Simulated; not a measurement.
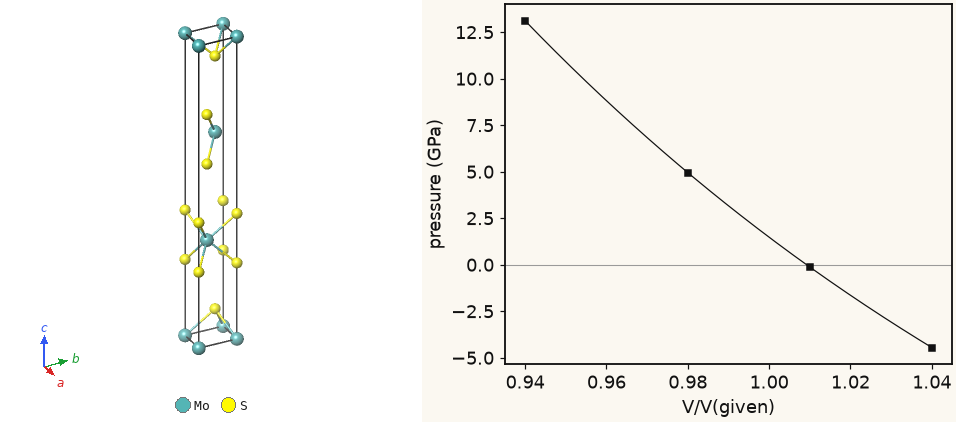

The figure shows the pressure against V/V(given) for MoS₂, space group R3m (No. 160). The conventional cell is drawn beside the plot.

Cell as given: a = 6.390 Å, b = 6.390 Å, c = 6.390 Å, α = 28.66°, β = 28.66°, γ = 28.66°; 3 atoms.

Computed with an electronic-structure code: periodic Kohn-Sham DFT of a crystal at fixed atoms, scaled to the stated factor times the given cell; pressure positive in compression. Level: LDA.

- method: all-electron PAW
- relativity: scalar
- k mesh: 15×15×15
- occupations: Fermi–Dirac
- smearing width: 0.05 eV
- nucleus: Gaussian

V(given) is 17.68 Å³/atom.

Give the values behind the plot as a table.

| V/V(given) | pressure (GPa) |
| --- | --- |
| 0.94 | 13.1 |
| 0.98 | 4.9 |
| 1.01 | −0.1 |
| 1.04 | −4.5 |

Caveats: field gradient without spin-orbit coupling on heavy atoms; the atomic fractions, and in a volume scan the shape, are frozen while scaling, which makes layered, chain and framework solids too stiff.

Timing: 4 timed runs behind this (inputs of 3 atoms) took 2.3 to 2.5 min of wall time each, on one thread of Arm Neoverse V1. The hosts were shared, so the times are rough. The program was a development build.
